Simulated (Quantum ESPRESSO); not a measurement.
## Run report: Ni, geometry relaxation (part 2 of 2)

Continued. System: Ni (P6₃/mmc, 2 atoms in the cell). Method: Kohn-Sham DFT of a periodic cell, PBEsol, GBRV 1.5 PBEsol, spin-polarised (Quantum ESPRESSO 7.5); cutoff 612.26 eV, 8×8×5 k-mesh, fermi-dirac of 0.05 eV, collinear spins. The structure derives from a Materials Project entry.

Geometry of the input (Å; fractional positions):
```
2.4480  0.0000  0.0000
-1.2240  2.1201  0.0000
0.0000  0.0000  4.1543
Ni 0.6667  0.3333  0.7500
Ni 0.3333  0.6667  0.2500
```

**Output, continued**
```
          k = 0.1250 0.2165 0.2357 (   732 PWs)   bands (ev):

   -85.5692 -85.5618 -46.1149 -46.1010 -46.0480 -46.0443 -46.0331 -46.0041
    11.5195  12.7576  14.5344  14.8929  15.0497  15.2980  15.9542  16.0979
    16.6979  16.8287  16.9783  17.7216  30.1694  34.4992  35.0783  35.2954
    36.6177  37.4666  45.1039  45.7671  47.7502

          k = 0.1250 0.3608 0.0000 (   748 PWs)   bands (ev):

   -85.5641 -85.5471 -46.1642 -46.1472 -46.0910 -46.0775 -46.0460 -45.9750
    12.0631  13.9743  14.1352  14.6245  15.3969  15.4402  15.8678  16.2714
    16.8876  17.1729  17.3122  23.5880  24.1897  28.2378  31.5621  35.5776
    36.9286  38.8698  40.7206  44.3255  46.8499

          k = 0.1250 0.3608 0.1179 (   746 PWs)   bands (ev):

   -85.5625 -85.5487 -46.1689 -46.1530 -46.0786 -46.0702 -46.0488 -45.9813
    12.2697  13.9176  14.1223  14.7048  15.2162  15.6115  15.8260  16.3882
    16.9080  16.9949  17.4126  20.9151  27.3966  28.6538  31.9121  33.5879
    36.9657  39.1424  42.2304  43.5035  44.9950

          k = 0.1250 0.3608 0.2357 (   736 PWs)   bands (ev):

   -85.5582 -85.5530 -46.1712 -46.1638 -46.0710 -46.0614 -46.0324 -46.0011
    12.8023  13.4364  14.4053  14.7171  15.1838  15.4340  16.0330  16.4035
    16.9801  17.1628  17.5484  18.7222  29.4146  30.5962  32.2903  33.3355
    34.8140  36.7982  43.2857  45.0682  46.1145

          k = 0.1250 0.5052 0.0000 (   745 PWs)   bands (ev):

   -85.5535 -85.5437 -46.2119 -46.1853 -46.0996 -46.0606 -46.0597 -45.9934
    13.3691  13.6832  13.8343  15.0260  15.3575  15.5349  15.6965  16.9708
    17.1633  17.2503  18.8719  22.5748  26.5955  27.1895  30.1560  31.3502
    32.4178  37.8755  39.5419  43.6794  48.3822

          k = 0.1250 0.5052 0.1179 (   746 PWs)   bands (ev):

   -85.5525 -85.5447 -46.2142 -46.1923 -46.0981 -46.0657 -46.0459 -45.9943
    13.2401  13.6911  14.1630  14.5774  15.3554  15.9020  15.9903  16.9117
    16.9900  17.3083  18.9061  21.9826  25.2227  27.8892  30.5395  31.5470
    34.8402  35.9494  41.8210  43.6658  45.4471

          k = 0.1250 0.5052 0.2357 (   746 PWs)   bands (ev):

   -85.5501 -85.5471 -46.2146 -46.2059 -46.0901 -46.0773 -46.0207 -46.0017
    13.2627  13.5211  14.3136  14.5450  15.5323  16.0731  16.3366  16.5642
    17.0854  17.3294  19.2890  20.4732  25.3030  26.3909  31.9178  33.6308
    34.8697  37.3668  41.4626  43.3822  44.6150

          k = 0.2500 0.4330 0.0000 (   745 PWs)   bands (ev):

   -85.5535 -85.5437 -46.1853 -46.1740 -46.1122 -46.0862 -46.0599 -45.9932
    13.5781  13.9780  14.2339  14.2798  15.1993  15.5942  15.6833  16.4857
    17.0599  17.2351  18.8912  25.1478  26.2395  26.3367  27.6757  34.0265
    34.4353  35.0336  35.8550  48.8653  49.7583

          k = 0.2500 0.4330 0.1179 (   755 PWs)   bands (ev):

   -85.5526 -85.5446 -46.1862 -46.1806 -46.1138 -46.0920 -46.0447 -45.9935
    13.6120  13.8923  14.2780  14.4925  15.2954  15.3576  15.7541  16.5993
    16.8338  17.3163  19.0355  23.0315  26.6067  27.1009  29.5012  32.0155
    32.5256  37.9949  38.2041  45.1031  49.9600

          k = 0.2500 0.4330 0.2357 (   747 PWs)   bands (ev):

   -85.5501 -85.5471 -46.1890 -46.1886 -46.1119 -46.1027 -46.0185 -45.9999
    13.6880  13.7865  14.5016  14.7927  15.0378  15.2563  15.9125  16.2966
    17.0692  17.3574  19.5543  20.8615  27.6027  28.0495  29.3032  29.8897
    34.5949  38.4759  41.8609  43.6892  46.3684

          k = 0.2500 0.5774 0.0000 (   749 PWs)   bands (ev):

   -85.5477 -85.5437 -46.1945 -46.1669 -46.1403 -46.1068 -46.0376 -46.0102
    13.9577  14.0213  14.0842  14.6073  15.2376  15.3133  15.8671  16.8553
    17.0116  17.0728  21.2636  22.2674  25.5295  29.0176  29.0311  30.8420
    32.0780  33.8685  34.9794  49.3836  52.5239

          k = 0.2500 0.5774 0.1179 (   749 PWs)   bands (ev):

   -85.5473 -85.5441 -46.1944 -46.1740 -46.1422 -46.1124 -46.0273 -46.0059
    13.8224  14.1783  14.3515  14.4366  15.1248  15.3536  15.9367  16.7624
    16.9203  17.1471  21.5508  22.3306  25.6186  27.2518  27.7767  31.0581
    33.8870  34.3116  37.7058  47.1429  48.5958

          k = 0.2500 0.5774 0.2357 (   750 PWs)   bands (ev):

   -85.5463 -85.5451 -46.1936 -46.1867 -46.1380 -46.1254 -46.0101 -46.0023
    13.8693  14.0932  14.4717  14.7326  14.9496  15.2760  16.0668  16.3111
    17.0920  17.2092  22.1635  22.4442  25.2486  25.5604  27.7083  29.1217
    37.2713  37.8101  41.0104  42.6493  44.6526

 ------ SPIN DOWN ----------

          k = 0.0000 0.0000 0.0000 (   713 PWs)   bands (ev):

   -84.5916 -84.5609 -45.2145 -45.0491 -45.0491 -45.0222 -45.0222 -45.0027
     8.6448  13.2777  16.0130  16.2494  16.2494  16.5079  16.5079  17.0592
    17.0781  17.0781  17.9721  17.9721  23.4762  40.7124  41.9734  43.1931
    43.1931  43.5337  44.5115  44.5115  47.1118

          k = 0.0000 0.0000 0.1179 (   725 PWs)   bands (ev):

   -84.5887 -84.5638 -45.1945 -45.0466 -45.0466 -45.0247 -45.0247 -45.0231
     9.0178  12.8978  15.9247  16.2097  16.2097  16.2535  16.4368  16.4368
    17.2310  17.2310  17.9372  17.9372  25.3426  38.6227  40.8412  42.9046
    43.5368  43.5368  44.6448  44.6448  48.1489

          k = 0.0000 0.0000 0.2357 (   730 PWs)   bands (ev):

   -84.5810 -84.5715 -45.1418 -45.0764 -45.0398 -45.0398 -45.0315 -45.0315
    10.0826  11.6071  15.6659  15.7290  16.2000  16.2000  16.2942  16.2942
    17.5349  17.5349  17.7977  17.7977  29.2124  33.8170  41.0936  41.8292
    44.4340  44.4340  44.9107  44.9107  47.0603

          k = 0.0000 0.1443 0.0000 (   737 PWs)   bands (ev):

   -84.5863 -84.5577 -45.2033 -45.0792 -45.0581 -45.0529 -45.0280 -45.0061
     9.2055  13.6543  15.8381  15.9568  16.2928  16.4397  16.5036  16.7387
    16.9305  16.9335  18.0185  19.5733  23.5580  36.6669  39.7567  40.4672
    42.3722  43.6327  44.8926  46.3070  47.2868

          k = 0.0000 0.1443 0.1179 (   730 PWs)   bands (ev):

   -84.5836 -84.5604 -45.1861 -45.0754 -45.0599 -45.0553 -45.0309 -45.0205
     9.5679  13.3132  15.5857  15.8646  16.1153  16.4122  16.4357  16.6555
    17.1382  17.1514  17.9655  18.7703  25.6353  36.9514  39.0283  40.1539
    40.3576  42.1873  44.4664  45.6114  47.8110

          k = 0.0000 0.1443 0.2357 (   736 PWs)   bands (ev):

   -84.5765 -84.5676 -45.1414 -45.0898 -45.0641 -45.0477 -45.0469 -45.0384
    10.6007  12.0749  15.4298  15.6992  16.0259  16.2284  16.4138  16.5097
    17.4849  17.5685  17.7870  18.0507  29.6069  34.2442  37.7847  39.0825
    41.3206  42.0102  42.9540  43.1836  49.5332

          k = 0.0000 0.2887 0.0000 (   739 PWs)   bands (ev):

   -84.5732 -84.5503 -45.1737 -45.1524 -45.1260 -45.0793 -45.0427 -45.0166
    10.7665  14.3293  14.9797  15.5239  16.0414  16.5815  16.6376  16.9724
    17.1640  17.3281  18.0807  22.0156  23.9129  30.7957  36.4670  37.8427
    38.3877  41.8838  42.6489  46.1745  46.3058

          k = 0.0000 0.2887 0.1179 (   737 PWs)   bands (ev):

   -84.5710 -84.5525 -45.1774 -45.1375 -45.1274 -45.0758 -45.0462 -45.0265
    11.0793  14.1042  14.8970  15.5940  15.9106  16.4480  16.6810  17.1902
    17.2125  17.3174  18.0024  20.1851  26.6190  31.1277  35.7778  36.9464
    39.6112  40.3792  42.5953  43.1561  44.4616

          k = 0.0000 0.2887 0.2357 (   738 PWs)   bands (ev):

   -84.5653 -84.5582 -45.1703 -45.1527 -45.0921 -45.0666 -45.0553 -45.0540
    11.9514  13.1379  15.1146  15.4928  15.8937  16.1890  16.8183  17.0234
    17.5249  17.7301  17.7935  18.6121  30.6436  32.0734  33.7768  35.6119
    38.3227  40.4484  40.6161  41.5197  47.4361

          k = 0.0000 0.4330 0.0000 (   740 PWs)   bands (ev):

   -84.5590 -84.5440 -45.2261 -45.1977 -45.1369 -45.0999 -45.0578 -45.0343
    12.7489  14.2388  14.4350  15.5612  16.2365  16.2934  16.3814  17.8936
    17.9873  18.0679  18.1071  23.9284  24.8727  26.8129  33.1708  34.1309
    34.1667  40.4052  41.2126  43.6667  45.6340

          k = 0.0000 0.4330 0.1179 (   739 PWs)   bands (ev):

   -84.5576 -84.5455 -45.2315 -45.2063 -45.1185 -45.0959 -45.0618 -45.0387
    12.8720  14.1039  14.6100  15.3131  16.3011  16.5123  16.7366  17.7946
    17.9166  17.9439  18.1010  21.6351  26.1721  28.3078  31.4519  34.7077
    36.4642  40.4045  40.8069  41.2670  44.5688

          k = 0.0000 0.4330 0.2357 (   745 PWs)   bands (ev):

   -84.5538 -84.5492 -45.2335 -45.2228 -45.0854 -45.0839 -45.0723 -45.0547
    13.2159  13.6964  14.9036  15.1660  16.5921  16.8717  17.1106  17.3566
    17.9764  18.0487  18.0717  19.4412  27.1109  28.3717  33.2262  36.2257
    36.9200  38.4927  39.6413  40.4403  43.7265

          k = 0.0000-0.5774 0.0000 (   736 PWs)   bands (ev):

   -84.5523 -84.5422 -45.2567 -45.2270 -45.1160 -45.1083 -45.0641 -45.0473
    13.7104  13.9701  14.2656  15.8715  16.0937  16.2826  16.4586  18.1120
    18.2008  18.3079  19.6174  21.4283  27.1427  27.6129  30.3052  31.1557
    33.3106  40.1412  40.6223  42.7520  45.3946

          k = 0.0000-0.5774 0.1179 (   750 PWs)   bands (ev):

   -84.5513 -84.5432 -45.2606 -45.2355 -45.1041 -45.1027 -45.0683 -45.0482
    13.5234  13.9696  14.6818  15.0999  16.4300  16.5005  17.2360  17.8924
    18.2230  18.2995  19.2383  21.1309  26.1523  26.3310  32.3401  33.0066
    33.8771  40.2069  40.3032  40.5410  46.7566

          k = 0.0000-0.5774 0.2357 (   744 PWs)   bands (ev):

   -84.5488 -84.5457 -45.2622 -45.2520 -45.0931 -45.0794 -45.0764 -45.0562
    13.5075  13.7609  14.8845  14.9886  16.8368  17.0230  17.3899  18.0924
    18.2491  18.2774  18.8145  20.1732  25.2387  25.2648  35.4503  35.5216
    35.9458  37.7648  39.5710  39.9763  43.1517

          k = 0.1250 0.2165 0.0000 (   735 PWs)   bands (ev):

   -84.5771 -84.5524 -45.1829 -45.1235 -45.1102 -45.0695 -45.0441 -45.0130
    10.2738  14.2457  15.2250  15.4863  16.1557  16.4981  16.5900  16.9013
    17.0150  17.2521  18.0267  21.3301  23.7993  33.6840  34.1424  40.3833
    41.0679  42.0667  42.5168  44.7050  45.0647

          k = 0.1250 0.2165 0.1179 (   732 PWs)   bands (ev):

   -84.5748 -84.5548 -45.1747 -45.1146 -45.1137 -45.0697 -45.0471 -45.0236
    10.6080  13.9822  15.0508  15.5519  16.1108  16.2022  16.7250  16.9160
    17.2476  17.2561  17.9687  19.8151  26.2980  33.9940  34.5078  38.5469
    38.9166  40.8465  44.1205  44.2097  46.3432

          k = 0.1250 0.2165 0.2357 (   732 PWs)   bands (ev):

   -84.5686 -84.5610 -45.1540 -45.1304 -45.0880 -45.0678 -45.0542 -45.0492
    11.5517  12.8741  15.2047  15.6057  15.7899  16.0443  16.7430  16.8941
    17.5267  17.6584  17.8021  18.4636  30.3824  34.6746  35.1995  35.4569
    36.7189  37.6105  45.1326  45.7945  47.8026

          k = 0.1250 0.3608 0.0000 (   748 PWs)   bands (ev):

   -84.5633 -84.5457 -45.1902 -45.1724 -45.1490 -45.0995 -45.0666 -45.0278
    12.1291  14.5940  14.6531  15.2495  16.1329  16.1527  16.5952  17.1088
    17.7584  18.0177  18.1443  23.8891  24.4931  28.4733  31.7190  35.6878
    37.1011  38.9226  40.8724  44.4553  46.8501

          k = 0.1250 0.3608 0.1179 (   746 PWs)   bands (ev):

   -84.5617 -84.5474 -45.1988 -45.1801 -45.1259 -45.0977 -45.0702 -45.0327
    12.3633  14.3801  14.7520  15.3351  15.9336  16.3028  16.5677  17.2170
    17.7441  17.8649  18.2456  21.3302  27.6352  28.8756  32.0803  33.7500
    37.0817  39.2459  42.3361  43.5853  45.1020

          k = 0.1250 0.3608 0.2357 (   736 PWs)   bands (ev):

   -84.5572 -84.5518 -45.2023 -45.1931 -45.0979 -45.0895 -45.0730 -45.0497
    12.9855  13.7612  15.0604  15.3723  15.8563  16.0987  16.8033  17.1955
    17.8276  18.0442  18.3004  19.2872  29.6518  30.7919  32.4855  33.4818
    34.9569  36.9049  43.3595  45.1113  46.2307

          k = 0.1250 0.5052 0.0000 (   745 PWs)   bands (ev):

   -84.5523 -84.5422 -45.2401 -45.2121 -45.1225 -45.1163 -45.0818 -45.0471
    13.7315  14.2872  14.3878  15.4779  16.0438  16.2430  16.4542  17.8451
    18.0073  18.1520  19.5115  22.9312  26.8163  27.4004  30.3100  31.5560
    32.6067  37.9208  39.6851  43.8238  48.3762

          k = 0.1250 0.5052 0.1179 (   746 PWs)   bands (ev):

   -84.5514 -84.5432 -45.2438 -45.2205 -45.1239 -45.0988 -45.0867 -45.0461
    13.6598  14.2457  14.6969  15.1725  16.0710  16.5499  16.6699  17.7481
    17.8575  18.2119  19.5022  22.2906  25.5628  28.0991  30.7143  31.7182
    34.9887  36.0574  41.8946  43.8021  45.5189

          k = 0.1250 0.5052 0.2357 (   746 PWs)   bands (ev):

   -84.5488 -84.5457 -45.2456 -45.2363 -45.1153 -45.1014 -45.0698 -45.0513
    13.7214  14.0013  14.9599  15.2012  16.1782  16.6902  17.0751  17.3526
    17.9609  18.2276  19.7457  20.8057  25.6665  26.6960  32.0763  33.7934
    34.9719  37.4335  41.6111  43.4542  44.7177

          k = 0.2500 0.4330 0.0000 (   745 PWs)   bands (ev):

   -84.5523 -84.5422 -45.2123 -45.2003 -45.1357 -45.1165 -45.1085 -45.0468
    13.8218  14.5369  14.8132  14.8897  15.8877  16.2892  16.4345  17.3474
    17.8971  18.1350  19.5736  25.3928  26.5000  26.5895  27.8740  34.1952
    34.5330  35.2227  36.0045  48.9345  49.7513

          k = 0.2500 0.4330 0.1179 (   755 PWs)   bands (ev):

   -84.5514 -84.5431 -45.2139 -45.2095 -45.1386 -45.1186 -45.0944 -45.0452
    13.8997  14.4425  14.8817  15.0928  15.9469  16.0552  16.4963  17.4478
    17.6646  18.2199  19.6916  23.3278  26.8683  27.3500  29.6746  32.2062
    32.6956  38.1069  38.3269  45.1753  50.0033

          k = 0.2500 0.4330 0.2357 (   747 PWs)   bands (ev):

   -84.5488 -84.5457 -45.2193 -45.2187 -45.1376 -45.1283 -45.0670 -45.0490
    14.0845  14.2837  15.1237  15.3859  15.7116  15.8837  16.6748  17.0893
    17.9347  18.2580  20.0978  21.2528  27.8608  28.3006  29.5120  30.1025
    34.7204  38.5619  41.9409  43.8123  46.4053

          k = 0.2500 0.5774 0.0000 (   749 PWs)   bands (ev):

   -84.5463 -84.5422 -45.2218 -45.1929 -45.1652 -45.1300 -45.0932 -45.0646
    14.5125  14.5417  14.6689  15.0855  15.9229  15.9782  16.6355  17.7334
    17.8456  17.9685  21.6764  22.6771  25.7747  29.2072  29.2081  31.0597
    32.2687  33.9982  35.1379  49.4605  52.4768

          k = 0.2500 0.5774 0.1179 (   749 PWs)   bands (ev):

   -84.5459 -84.5426 -45.2227 -45.2017 -45.1688 -45.1367 -45.0797 -45.0579
    14.3589  14.7537  14.9047  14.9693  15.8051  15.9810  16.6984  17.5824
    17.7991  18.0425  21.9410  22.7157  25.8763  27.5041  28.0034  31.2507
    34.0195  34.4698  37.8277  47.1779  48.6522

          k = 0.2500 0.5774 0.2357 (   750 PWs)   bands (ev):

   -84.5449 -84.5436 -45.2238 -45.2168 -45.1647 -45.1509 -45.0595 -45.0517
    14.4079  14.6218  15.1095  15.3525  15.5630  15.8607  16.8366  17.1097
    17.9740  18.1000  22.4892  22.7674  25.5720  25.8899  27.9426  29.3396
    37.3582  37.9248  41.1138  42.7212  44.7505

     the Fermi energy is    17.9427 ev

!    total energy              =    -686.17171519 Ry
     estimated scf accuracy    <          1.0E-11 Ry
     smearing contrib. (-TS)   =      -0.00256697 Ry
     internal energy E=F+TS    =    -686.16914822 Ry

     The total energy is F=E-TS. E is the sum of the following terms:
     one-electron contribution =    -381.30170880 Ry
     hartree contribution      =     213.74713112 Ry
     xc contribution           =     -70.38200435 Ry
     ewald contribution        =    -448.23256619 Ry

     total magnetization       =     1.39 Bohr mag/cell
     absolute magnetization    =     1.57 Bohr mag/cell

     convergence has been achieved in  13 iterations

     Forces acting on atoms (cartesian axes, Ry/au):

     atom    1 type  1   force =     0.00000000   -0.00000000    0.00000000
     atom    2 type  1   force =    -0.00000000   -0.00000000    0.00000000

     Total force =     0.000000     Total SCF correction =     0.000000

     Computing stress (Cartesian axis) and pressure

          total   stress  (Ry/bohr**3)                   (kbar)     P=      -68.18
  -0.00027759  -0.00000000   0.00000000          -40.83       -0.00        0.00
  -0.00000000  -0.00027759   0.00000000           -0.00      -40.83        0.00
   0.00000000   0.00000000  -0.00083521            0.00        0.00     -122.86

     BFGS Geometry Optimization
     Energy error            =      2.8E-48 Ry
     Gradient error          =      1.1E-24 Ry/Bohr

     bfgs converged in   1 scf cycles and   0 bfgs steps
     (criteria: energy <  1.0E-05 Ry, force <  4.0E-04 Ry/Bohr)

     End of BFGS Geometry Optimization

     Final energy             =    -686.1717151885 Ry
Begin final coordinates

ATOMIC_POSITIONS (alat)
Ni               0.4999999996        0.2886751343        1.2727404597
Ni              -0.0000000000        0.5773502687        0.4242468199
End final coordinates

=------------------------------------------------------------------------------=
   JOB DONE.
=------------------------------------------------------------------------------=
```

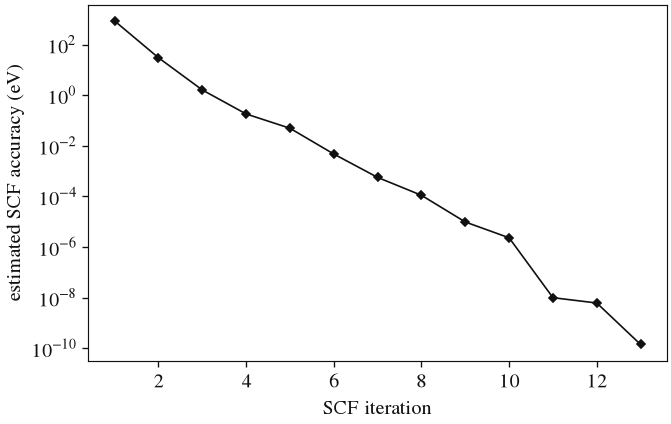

Fig. 1: Convergence of the self-consistent field: estimated SCF accuracy against the iteration. The field takes 13 iterations in all.

**Key numbers**

```tsv
quantity	value
outcome	converged
space group (tolerance 0.01 Å)	P6₃/mmc (194)
electrons treated	36
free energy	−9335.8418 eV
Fermi energy	17.943 eV
gap on the k-point mesh	none (metallic)
net moment of the cell	1.39 μB
integrated absolute moment	1.57 μB
pressure	−6.82 GPa
final volume	21.56 Å³
largest force (length of the vector)	under 0.001 eV/Å
wall time	9.1 s (CPU time 18 s)
peak memory	0.16 GiB
```

**Notes**

Points of doubt noted for this run: coarse mesh.

Hardware used: 2 MPI ranks of Arm Neoverse V2. The host was shared with other jobs.
